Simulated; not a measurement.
Structure data:

```
W C
1.0
     4.56140    0.00000    0.00000
     0.00000    4.56140    0.00000
     0.00000    0.00000    4.56140
W C
4 4
Direct
  0.00000 0.00000 0.00000
  0.00000 0.50000 0.50000
  0.50000 0.00000 0.50000
  0.50000 0.50000 0.00000
  0.50000 0.00000 0.00000
  0.50000 0.50000 0.50000
  0.00000 0.00000 0.50000
  0.00000 0.50000 0.00000
```

**Say what kind of structure these coordinates give.**

Its composition is WC. Symmetry: Fm-3m (No. 225), face-centred cubic lattice. It adopts the structure known as rock salt (NaCl type). Counting shared atoms by their share gives 4 W, 4 C, or 8 atoms. The W atoms are each bonded to six C in an octahedral arrangement at 2.28 Å. The C atoms are each bonded to six W in an octahedral arrangement at 2.28 Å. Some metal-metal contacts may not be counted. The bonds build a three-dimensional framework.

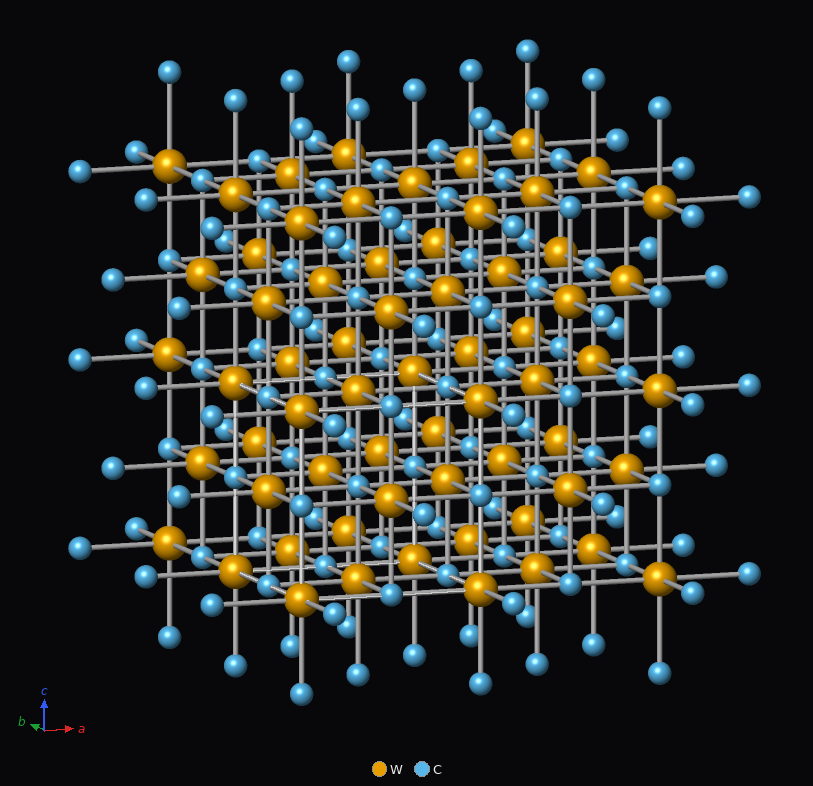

An orthographic ball-and-stick view of the structure, slightly off an axis. The conventional unit cell (solid box) is repeated to 2×2×2 cells. Some neighbours outside the box are added.

The starting point was a structure listed in the Materials Project. The cell was then strained or its atoms displaced on purpose. It was run through an electronic-structure code as a DFT input.

At this level of theory the cell isn't at rest (stretched, at -41 GPa), so its distances can differ from those at equilibrium, the more so the softer the solid.

Run time: the PBEsol single point behind this (2 atoms in its input) took 8.4 s of wall time on one thread (processor not recorded). Launch command: `dft run input.yaml --threads 1 --pin off --max-ram 1331MiB --backend cpu --events-out ev --progress --plain --runs-dir out`. The program was a development build.
